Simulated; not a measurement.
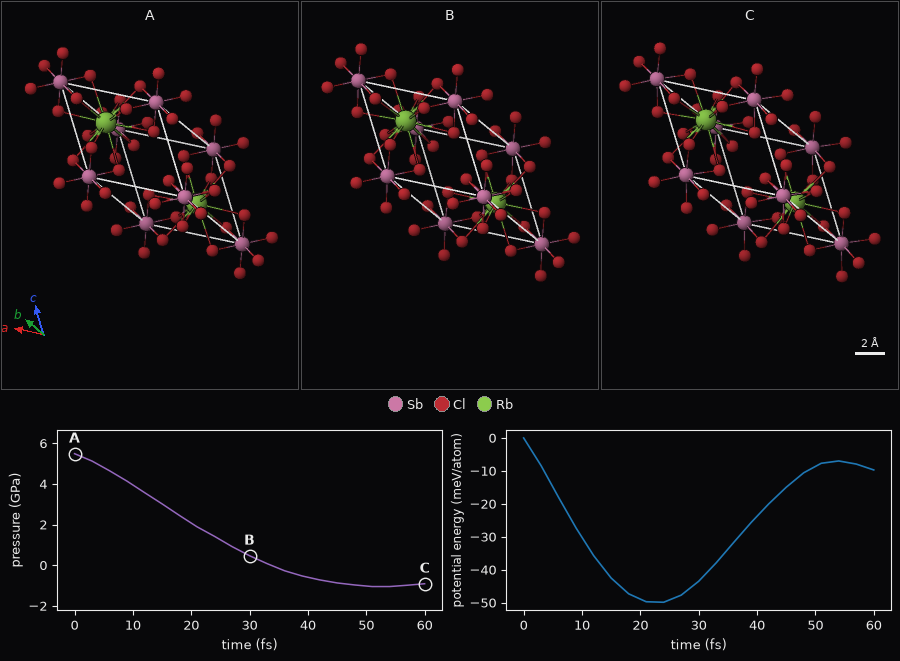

First-principles dynamics of a 9-atom cell of Rb₂SbCl₆ (set up in Fm-3m), 60 fs long. Frames (A at 0 fs, B at 30 fs, C at 60 fs) and the history of the run. A ball-and-stick model of the reduced simulation cell, seen from a free direction. Bonds to atoms that aren't drawn are left out. Lengths and directions refer to the drawn axes.

Computed with an electronic-structure code, DFT, PAW plane waves, PBE. Set-up: plane-wave cutoff 420 eV; k-point mesh 3 × 3 × 3; cold smearing 0.05 eV; Langevin thermostat and barostat (NPT); set temperature 300 K; time step 3 fs; target pressure 1 GPa.

The input:
```yaml
crystal:
  lattice:
    - [0.0, 5.03147, 5.03147]
    - [5.03147, 0.0, 5.03147]
    - [5.03147, 5.03147, 0.0]
  atoms:
    - { symbol: Sb, position: [0.0, 0.0, 0.0] }
    - { symbol: Cl, position: [0.7603, 0.2397, 0.2397] }
    - { symbol: Cl, position: [0.2397, 0.7603, 0.2397] }
    - { symbol: Cl, position: [0.2397, 0.7603, 0.7603] }
    - { symbol: Cl, position: [0.7603, 0.2397, 0.7603] }
    - { symbol: Cl, position: [0.2397, 0.2397, 0.7603] }
    - { symbol: Cl, position: [0.7603, 0.7603, 0.2397] }
    - { symbol: Rb, position: [0.25, 0.25, 0.25] }
    - { symbol: Rb, position: [0.75, 0.75, 0.75] }
kpoints:
  mp_grid: { grid: [3, 3, 3], shift: [0.5, 0.5, 0.5] }
magnetization:
  spin_polarized: false
scf:
  occupations: { method: cold, width: 0.05 }
hamiltonian:
  pseudopotentials: { kind: paw }
  xc: pbe
basis:
  ecutwfc: 420
md:
  timestep: 3.0
  n_steps: 20
  ensemble: npt_langevin
  temperature: 300.0
  initial_velocities: maxwell_boltzmann
  seed: 999085
  pressure: 1.0
```

Launched with:
```bash
dft run input.yaml --threads 2 --pin off --max-ram 2560MiB --backend cpu --events-out ev --progress --plain --runs-dir out
```

### What happens in this trajectory?

The mean temperature in the second half is 262 K (standard deviation 62 K). The potential energy is still drifting at the end, so the run hasn't reached equilibrium. The pressure hasn't settled at its target of 1.0 GPa. The potential energy in the second half lies on average 19.7 meV per atom below the first frame. The mean pressure there is −0.6 GPa. The volume ends +4.6 % from the start. In the second half of the run the atoms are, in the root-mean-square, this far from where they began (common drift taken out): Cl 0.21 Å, Rb 0.12 Å, Sb 0.06 Å. The run lasts only 60 fs, too short to tell vibration from diffusion. The conserved quantity stays between −0.23 and 0.04 meV per atom of its start. A straight-line fit has a slope that amounts to +0.2 meV per atom over 60 fs (0.5 % of the mean kinetic energy), and the ripple about it is 0.7 % of the kinetic energy's fluctuation. With a drift under 2 % and a ripple under 7 %, the integration is accurate.

Limits of the set-up: an odd number of electrons was run without spin polarisation, which fails if the electron would localise.

The run behind this (9 atoms in its input) took 2.8 min on 2 threads (processor not recorded). The program was a development build.
